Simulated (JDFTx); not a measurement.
## Geometry relaxation of Na3P (part 3 of 3)

The same run, continued: Na3P (P6₃/mmc, 8 atoms in the cell); Kohn-Sham DFT of a periodic cell, PBEsol, PseudoDojo-SR-PBEsol-0.4.1-standard, no spin polarisation (JDFTx 1.7.0 (patched build)); cutoff 1197.3 eV, 2×2×1 k-mesh, fermi-dirac of 0.05 eV. The structure derives from an entry of the Crystallography Open Database.

Geometry of the input (Å; fractional positions):
```
4.9800  0.0000  0.0000
-2.4900  4.3128  0.0000
0.0000  0.0000  8.7970
P  0.6667  0.3333  0.7500
P  0.3333  0.6667  0.2500
Na 0.6667  0.3333  0.4170
Na 0.3333  0.6667  0.9170
Na 0.6667  0.3333  0.0830
Na 0.3333  0.6667  0.5830
Na 0.0000  0.0000  0.7500
Na 0.0000  0.0000  0.2500
```

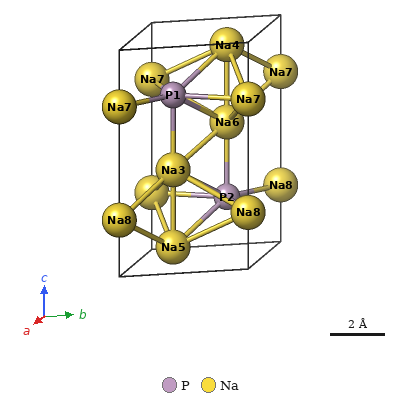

**Figure 1.** The geometry at step 3 of the log (ball-and-stick view of the cell of the calculation, seen slightly off an axis; atoms are numbered from 1 in the order of the input).

**Log, continued**
```
# Ionic positions in lattice coordinates:
ion P   0.666666666666667   0.333333333333333   0.750000000000000 1
ion P   0.333333333333333   0.666666666666667   0.250000000000000 1
ion Na   0.666666666666667   0.333333333333333   0.420652229472362 1
ion Na   0.333333333333333   0.666666666666667   0.920652229472362 1
ion Na   0.666666666666667   0.333333333333333   0.079347770527638 1
ion Na   0.333333333333333   0.666666666666667   0.579347770527638 1
ion Na   0.000000000000000   0.000000000000000   0.750000000000000 1
ion Na   0.000000000000000   0.000000000000000   0.250000000000000 1

# Forces in Cartesian coordinates:
force P   0.000000000000000   0.000000000000000   0.000000000000000 1
force P  -0.000000000000000   0.000000000000000   0.000000000000000 1
force Na  -0.000000000000000  -0.000000000000000   0.000003860443348 1
force Na  -0.000000000000000  -0.000000000000000   0.000003860443348 1
force Na   0.000000000000000   0.000000000000000  -0.000003860443348 1
force Na   0.000000000000000  -0.000000000000000  -0.000003860443348 1
force Na  -0.000000000000000  -0.000000000000000  -0.000000000000000 1
force Na   0.000000000000000   0.000000000000000   0.000000000000000 1

# Energy components:
   Eewald =     -139.6951287654760279
       EH =      112.8632648284412738
     Eloc =     -301.1660629004635439
      Enl =      -86.9168519761572895
      Exc =      -44.6660908951349924
 Exc_core =        0.6162807389450459
       KE =      171.8751974057731502
-------------------------------------
     Etot =     -287.0893915640724572
       TS =        0.0002933716975286
-------------------------------------
        F =     -287.0896849357699807

LatticeMinimize: Iter:   5  F: -287.089684935769981  |grad|_K:  2.202e-05  alpha:  1.000e+00  linmin: -4.086e-01

#--- Lowdin population analysis ---
# oxidation-state P -1.480 -1.480
# oxidation-state Na +0.521 +0.521 +0.521 +0.521 +0.598 +0.598

-------- Electronic minimization -----------
Will mix electronic density at each iteration.
	FillingsUpdate:  mu: +0.127995705  nElectrons: 64.000000
	FillingsUpdate:  mu: +0.128004597  nElectrons: 64.000000
SCF: Cycle:  0   F: -287.089684939241920   dF: -3.559e-08   |Residual|: 6.743e-06   |deigs|: 2.825e-08
	FillingsUpdate:  mu: +0.128004946  nElectrons: 64.000000
SCF: Cycle:  1   F: -287.089684944100725   dF: -4.859e-09   |Residual|: 8.513e-06   |deigs|: 5.980e-07
	FillingsUpdate:  mu: +0.128005130  nElectrons: 64.000000
SCF: Cycle:  2   F: -287.089684944249882   dF: -1.492e-10   |Residual|: 7.096e-06   |deigs|: 1.979e-07
	FillingsUpdate:  mu: +0.128005610  nElectrons: 64.000000
SCF: Cycle:  3   F: -287.089684944340263   dF: -9.038e-11   |Residual|: 2.325e-06   |deigs|: 8.185e-07
SCF: Converged (|Delta E|<1.000000e-09 for 2 iters).

Setting wave functions to eigenvectors of Hamiltonian
# Lattice vectors:
R =
[      9.40553     -4.70277            0  ]
[            0      8.14543            0  ]
[            0            0      16.2702  ]
unit cell volume = 1246.49

# Strain tensor in Cartesian coordinates:
[  -0.00056349            0            0  ]
[            0  -0.00056349            0  ]
[            0            0   -0.0212783  ]

# Stress tensor in Cartesian coordinates [Eh/a0^3]:
[ -1.30787e-08            0            0  ]
[            0 -1.30787e-08            0  ]
[            0            0  4.06144e-08  ]

# Ionic positions in lattice coordinates:
ion P   0.666666666666667   0.333333333333333   0.750000000000000 1
ion P   0.333333333333333   0.666666666666667   0.250000000000000 1
ion Na   0.666666666666667   0.333333333333333   0.420655822568425 1
ion Na   0.333333333333333   0.666666666666667   0.920655822568425 1
ion Na   0.666666666666667   0.333333333333333   0.079344177431575 1
ion Na   0.333333333333333   0.666666666666667   0.579344177431575 1
ion Na   0.000000000000000   0.000000000000000   0.750000000000000 1
ion Na   0.000000000000000   0.000000000000000   0.250000000000000 1

# Forces in Cartesian coordinates:
force P   0.000000000000000  -0.000000000000000   0.000000000000000 1
force P  -0.000000000000000   0.000000000000000   0.000000000000000 1
force Na  -0.000000000000000  -0.000000000000000  -0.000002662250409 1
force Na  -0.000000000000000  -0.000000000000000  -0.000002662250409 1
force Na   0.000000000000000   0.000000000000000   0.000002662250409 1
force Na   0.000000000000000   0.000000000000000   0.000002662250409 1
force Na  -0.000000000000000  -0.000000000000000  -0.000000000000000 1
force Na  -0.000000000000000   0.000000000000000   0.000000000000000 1

# Energy components:
   Eewald =     -139.6971098505379700
       EH =      112.8619392422260859
     Eloc =     -301.1628090766139962
      Enl =      -86.9168450870947709
      Exc =      -44.6661292874776450
 Exc_core =        0.6162807389719454
       KE =      171.8752813657968375
-------------------------------------
     Etot =     -287.0893919547295354
       TS =        0.0002929896107525
-------------------------------------
        F =     -287.0896849443402630

LatticeMinimize: Iter:   6  F: -287.089684944340263  |grad|_K:  7.394e-06  alpha:  1.000e+00  linmin: -3.336e-01
LatticeMinimize: Converged (|Delta F|<1.000000e-06 for 2 iters).

#--- Lowdin population analysis ---
# oxidation-state P -1.480 -1.480
# oxidation-state Na +0.521 +0.521 +0.521 +0.521 +0.598 +0.598

Dumping 'run.eigStats' ...
	eMin: -1.776987 at state 0 ( [ +0.000000 +0.000000 +0.000000 ] spin 0 )
	HOMO: +0.120267 at state 0 ( [ +0.000000 +0.000000 +0.000000 ] spin 0 )
	mu  : +0.128006
	LUMO: +0.134263 at state 0 ( [ +0.000000 +0.000000 +0.000000 ] spin 0 )
	eMax: +0.370677 at state 1 ( [ +0.000000 +0.500000 +0.000000 ] spin 0 )
	HOMO-LUMO gap: +0.013996
	Optical gap  : +0.013996 at state 0 ( [ +0.000000 +0.000000 +0.000000 ] spin 0 )
Done!
```

**Trajectory as extended XYZ (Å, eV, eV/Å), 7 frames, from step=0 to step=6**
```
8
Lattice="4.9800 0.0000 0.0000 -2.4900 4.3128 0.0000 0.0000 0.0000 8.7970" Properties=species:S:1:pos:R:3:forces:R:3 step=0 energy=-7812.08314
P     2.4900    1.4376    6.5977    0.0000   0.0000   0.0000
P     0.0000    2.8752    2.1992    0.0000   0.0000   0.0000
Na    2.4900    1.4376    3.6683    0.0000   0.0000   0.1202
Na    0.0000    2.8752    8.0668    0.0000   0.0000   0.1202
Na    2.4900    1.4376    0.7302    0.0000   0.0000  -0.1202
Na    0.0000    2.8752    5.1286    0.0000   0.0000  -0.1202
Na    0.0000    0.0000    6.5977    0.0000   0.0000   0.0000
Na    0.0000    0.0000    2.1992    0.0000   0.0000   0.0000
8
Lattice="4.9771 0.0000 0.0000 -2.4886 4.3103 0.0000 0.0000 0.0000 8.7681" Properties=species:S:1:pos:R:3:forces:R:3 step=1 energy=-7812.09163
P     2.4886    1.4368    6.5761    0.0000   0.0000   0.0000
P     0.0000    2.8736    2.1920    0.0000   0.0000   0.0000
Na    2.4886    1.4368    3.6649    0.0000   0.0000   0.0886
Na    0.0000    2.8736    8.0490    0.0000   0.0000   0.0886
Na    2.4886    1.4368    0.7191    0.0000   0.0000  -0.0886
Na    0.0000    2.8736    5.1032    0.0000   0.0000  -0.0886
Na    0.0000    0.0000    6.5761    0.0000   0.0000   0.0000
Na    0.0000    0.0000    2.1920    0.0000   0.0000   0.0000
8
Lattice="4.9743 0.0000 0.0000 -2.4872 4.3079 0.0000 0.0000 0.0000 8.6592" Properties=species:S:1:pos:R:3:forces:R:3 step=2 energy=-7812.10688
P     2.4872    1.4360    6.4944    0.0000   0.0000   0.0000
P     0.0000    2.8719    2.1648    0.0000   0.0000   0.0000
Na    2.4872    1.4360    3.6384    0.0000   0.0000   0.0177
Na    0.0000    2.8719    7.9680    0.0000   0.0000   0.0177
Na    2.4872    1.4360    0.6913    0.0000   0.0000  -0.0177
Na    0.0000    2.8719    5.0209    0.0000   0.0000  -0.0177
Na    0.0000    0.0000    6.4944    0.0000   0.0000   0.0000
Na    0.0000    0.0000    2.1648    0.0000   0.0000   0.0000
8
Lattice="4.9764 0.0000 0.0000 -2.4882 4.3097 0.0000 0.0000 0.0000 8.6215" Properties=species:S:1:pos:R:3:forces:R:3 step=3 energy=-7812.10822
P     2.4882    1.4366    6.4661    0.0000   0.0000   0.0000
P     0.0000    2.8731    2.1554    0.0000   0.0000   0.0000
Na    2.4882    1.4366    3.6258    0.0000   0.0000   0.0038
Na    0.0000    2.8731    7.9366    0.0000   0.0000   0.0038
Na    2.4882    1.4366    0.6849    0.0000   0.0000  -0.0038
Na    0.0000    2.8731    4.9957    0.0000   0.0000  -0.0038
Na    0.0000    0.0000    6.4661    0.0000   0.0000   0.0000
Na    0.0000    0.0000    2.1554    0.0000   0.0000   0.0000
8
Lattice="4.9770 0.0000 0.0000 -2.4885 4.3102 0.0000 0.0000 0.0000 8.6123" Properties=species:S:1:pos:R:3:forces:R:3 step=4 energy=-7812.10830
P     2.4885    1.4367    6.4592    0.0000   0.0000   0.0000
P     0.0000    2.8735    2.1531    0.0000   0.0000   0.0000
Na    2.4885    1.4367    3.6226    0.0000   0.0000   0.0009
Na    0.0000    2.8735    7.9287    0.0000   0.0000   0.0009
Na    2.4885    1.4367    0.6835    0.0000   0.0000  -0.0009
Na    0.0000    2.8735    4.9896    0.0000   0.0000  -0.0009
Na    0.0000    0.0000    6.4592    0.0000   0.0000   0.0000
Na    0.0000    0.0000    2.1531    0.0000   0.0000   0.0000
8
Lattice="4.9772 0.0000 0.0000 -2.4886 4.3103 0.0000 0.0000 0.0000 8.6103" Properties=species:S:1:pos:R:3:forces:R:3 step=5 energy=-7812.10830
P     2.4886    1.4368    6.4577    0.0000   0.0000   0.0000
P     0.0000    2.8736    2.1526    0.0000   0.0000   0.0000
Na    2.4886    1.4368    3.6219    0.0000   0.0000   0.0002
Na    0.0000    2.8736    7.9271    0.0000   0.0000   0.0002
Na    2.4886    1.4368    0.6832    0.0000   0.0000  -0.0002
Na    0.0000    2.8736    4.9884    0.0000   0.0000  -0.0002
Na    0.0000    0.0000    6.4577    0.0000   0.0000   0.0000
Na    0.0000    0.0000    2.1526    0.0000   0.0000   0.0000
8
Lattice="4.9772 0.0000 0.0000 -2.4886 4.3104 0.0000 0.0000 0.0000 8.6098" Properties=species:S:1:pos:R:3:forces:R:3 step=6 energy=-7812.10830
P     2.4886    1.4368    6.4574    0.0000   0.0000   0.0000
P     0.0000    2.8736    2.1525    0.0000   0.0000   0.0000
Na    2.4886    1.4368    3.6218    0.0000   0.0000  -0.0001
Na    0.0000    2.8736    7.9267    0.0000   0.0000  -0.0001
Na    2.4886    1.4368    0.6831    0.0000   0.0000   0.0001
Na    0.0000    2.8736    4.9880    0.0000   0.0000   0.0001
Na    0.0000    0.0000    6.4574    0.0000   0.0000   0.0000
Na    0.0000    0.0000    2.1525    0.0000   0.0000   0.0000
```

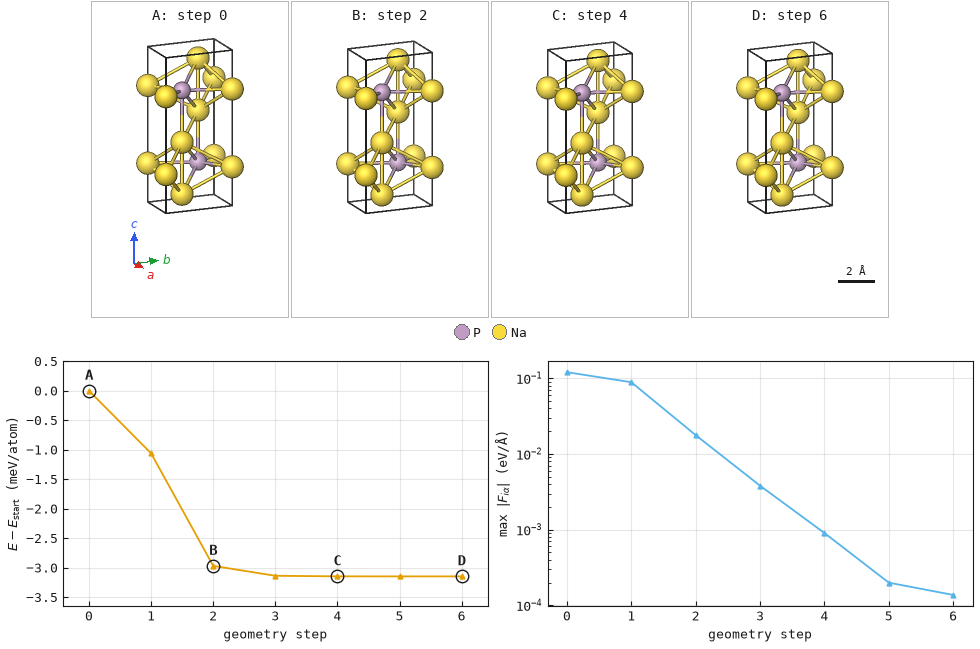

**Figure 2.** Frames of the relaxation (ball-and-stick view of the cell of the calculation, seen slightly off an axis) above the curves, on which the letters mark them (steps are counted from 0).

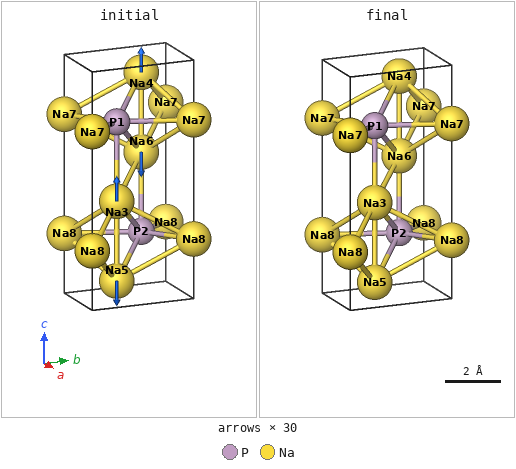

**Figure 3.** Before (left) and after (right) the relaxation, at one scale (ball-and-stick view of the cell of the calculation, seen slightly off an axis). The blue arrows give the displacements (without the part carried along by the change of the cell), magnified 30 times. Over 6 geometry steps the energy falls by 3.1 meV per atom. Largest force component: 0.12 eV/Å at the start, 0.00014 eV/Å at the end. The largest moves relative to the cell, 0.031 Å, are those of Na3, Na4, Na5 and Na6. P stays in place. The volume changes by −2.2 %, with a = b 4.980 → 4.977 Å (−0.1 %), c 8.797 → 8.610 Å (−2.1 %). Distances before and after: P1–Na3 2.929 → 2.836 Å, Na3–Na6 3.225 → 3.182 Å. The space group stays P6_3/mmc (No. 194). (Atoms are counted from 1 in the order of the input.)

**Key numbers**

| quantity | value |
| --- | --- |
| outcome | converged |
| space group (tolerance 0.01 Å) | P6₃/mmc (194) |
| electrons treated | 64 |
| free energy | −7812.1083 eV |
| Fermi energy | 3.483 eV |
| gap on the k-point mesh | 0.38 eV |
| pressure | 0.00 GPa |
| final volume | 184.71 Å³ |
| largest force (length of the vector) at the end | under 0.001 eV/Å |
| final cell | a = 4.977 Å, b = 4.977 Å, c = 8.610 Å, α = 90.00°, β = 90.00°, γ = 120.00° |
| wall time | 5.7 min |
| peak memory | 0.37 GiB |

**Notes**

Points of doubt noted for this run: coarse mesh. The k-point mesh is coarse for a cell of this size, so the results may not be converged.

Hardware: one thread of Arm Neoverse V1. The host was shared with other jobs.
